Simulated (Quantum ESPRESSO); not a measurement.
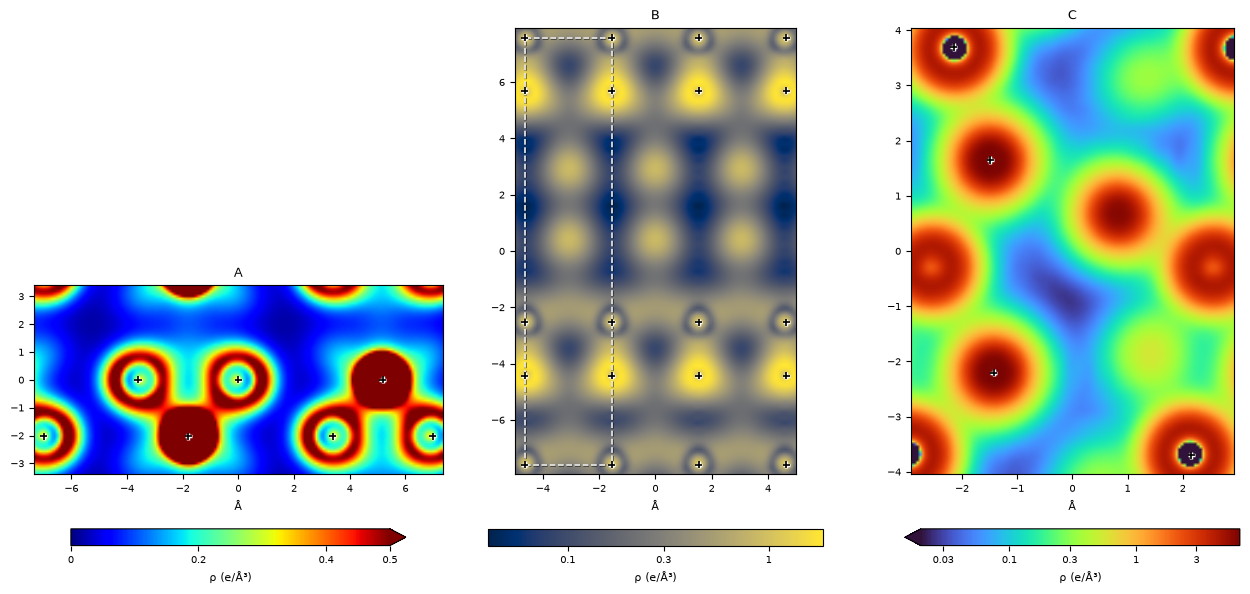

The valence electron density of 3 systems, each on a plane through atoms (crosses mark nuclei in the plane).

Computed with Quantum ESPRESSO 7.5, Kohn-Sham DFT of a periodic cell, PBE, SSSP 1.3 efficiency PBE.

System 1: ZrO₂, the (011) plane of the conventional cell. Space group P2₁/c; computed pressure about 4 GPa in this cell.

System 2: SiC, the (100) plane of the conventional cell. Space group P6₃mc.

```xyz
12
Lattice="3.0950 0.0000 0.0000 -1.5475 2.6803 0.0000 0.0000 0.0000 15.1700" Properties=species:S:1:pos:R:3 pbc="T T T"
Si    1.5475    0.8934    6.9524
Si    0.0000    1.7869   14.5374
Si    1.5475    0.8934   12.0101
Si    0.0000    1.7869    4.4251
Si    0.0000    0.0000    9.4812
Si    0.0000    0.0000    1.8962
C     1.5475    0.8934    5.0562
C     0.0000    1.7869   12.6412
C     1.5475    0.8934   10.1138
C     0.0000    1.7869    2.5288
C     0.0000    0.0000    7.5850
C     0.0000    0.0000    0.0000
```

System 3: Te₂Mo, the (110) plane of the conventional cell. Space group P6₃/mmc; computed pressure about 4 GPa in this cell.

> Which map belongs to which system?

Panel A is system 3, Te₂Mo: the plane holds Te and Mo. Te–Mo (2.72 Å): ρ at the midpoint is about 0.45 e/Å³. Panel B is system 2, SiC: the plane holds Si and C. Si–C (1.90 Å): the density is about 0.86 e/Å³ at the midpoint. Panel C is system 1, ZrO₂: the plane holds Zr and O. Zr–O (2.15 Å): ρ is about 0.59 e/Å³ halfway.

Cost: 3 timed runs behind this (PBE single point; inputs of 6 to 12 atoms) took 61 s to 3.2 min of wall time each, on 1 to 2 threads or MPI ranks of Arm Neoverse V1 or Intel Xeon 6975P-C (Granite Rapids). The hosts were shared, so the times are rough.
